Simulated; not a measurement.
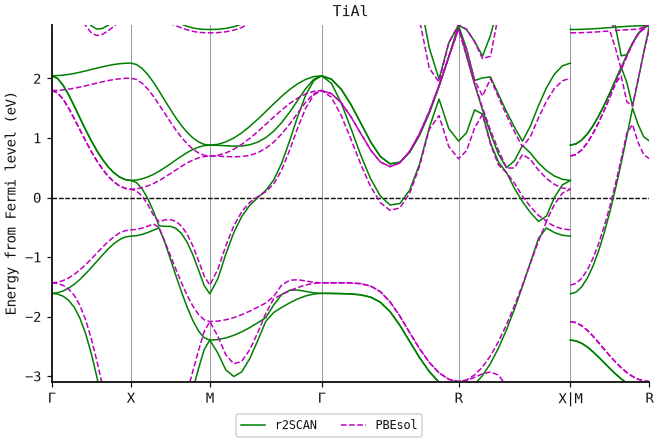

Band structures of CsCl-type TiAl, space group Pm-3m (No. 221), 2 atoms in the cell (cubic a = 3.179 Å), by two methods on the same cell. Each is counted from its own Fermi level.

How do the methods compare?

Both give a metal. Levels within 1 eV of the Fermi level in either run differ by 0.13 eV on average and by 0.30 eV at most (between M and R). Filled levels 1 to 5 eV under it lie 0.21 eV deeper on average in r2SCAN than in PBEsol.

Settings. r2SCAN: built-in PAW, no spin polarisation, no spin-orbit coupling, 8×8×8 k mesh, 500 eV cutoff, Fermi-Dirac smearing of 0.05 eV. PBEsol: built-in PAW, no spin polarisation, no spin-orbit coupling, 8×8×8 k mesh, 420 eV cutoff, Fermi-Dirac smearing of 0.05 eV.

Bands are joined in order of energy. The PAW data sets were made with another functional. The k mesh is thin for a metal, so its Fermi level is uncertain. The usual form of TiAl is tetragonal (L1₀).

Wall time of the runs with 2 atoms in the input: PBEsol band structure, 1.1 s on 2 threads of Arm Neoverse V1; r2SCAN band structure, 2 s on 2 threads of Arm Neoverse V2. Each time covers all that its run computed. The hosts were shared, so the times are rough. The program was a development build.
